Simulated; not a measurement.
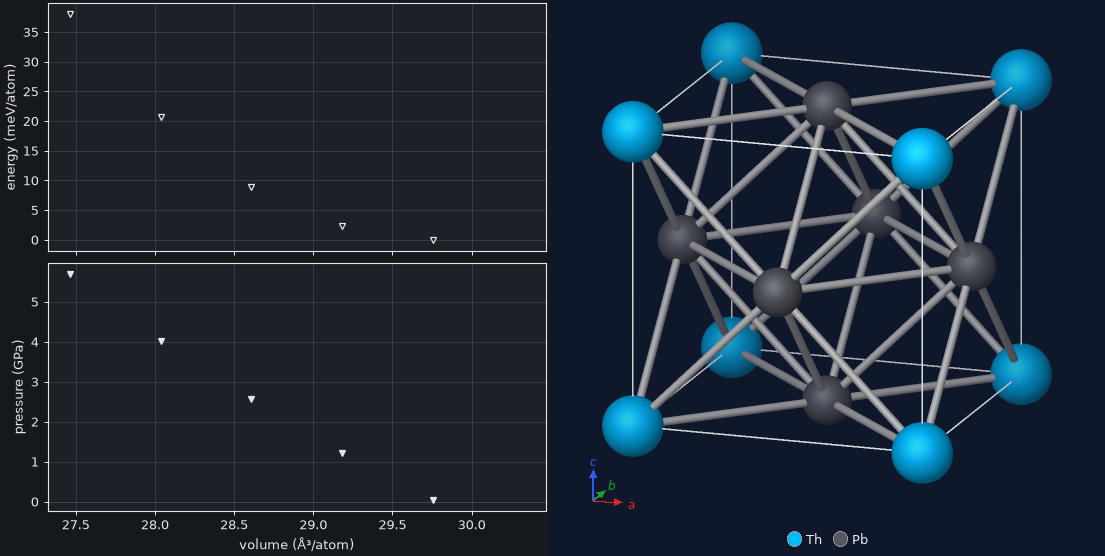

Plotted: energy and pressure against volume for ThPb₃, space group Pm-3m (No. 221). The conventional cell is drawn beside the plot.

Cell as given: a = 4.855 Å, b = 4.855 Å, c = 4.855 Å, α = 90.00°, β = 90.00°, γ = 90.00°; 4 atoms.

How it was computed, with an electronic-structure code: plane-wave DFT, no spin polarisation; energies at scaled volumes of the given cell, shape and fractions fixed, counted from the fit's minimum, third-order Birch-Murnaghan fit. Level: PBE.

```csv
setting,value
k mesh,6×6×6
occupations,Fermi–Dirac
smearing width,0.05 eV
potentials,built-in PAW
wave cutoff,420 eV
density cutoff,1680 eV
```

The point at volume 30.33 Å³/atom is left out of the plot. What does the calculation give there?

```json
{"volume (Å³/atom)": "30.33", "energy (meV/atom)": "1.77", "pressure (GPa)": "-1.02"}
```

Note: spin-orbit coupling left out, heavy elements.

The PBE equation of state behind this (4 atoms in its input) needed 16 s of wall time on 2 threads of Arm Neoverse V1. The host was shared, and the program was a development build.
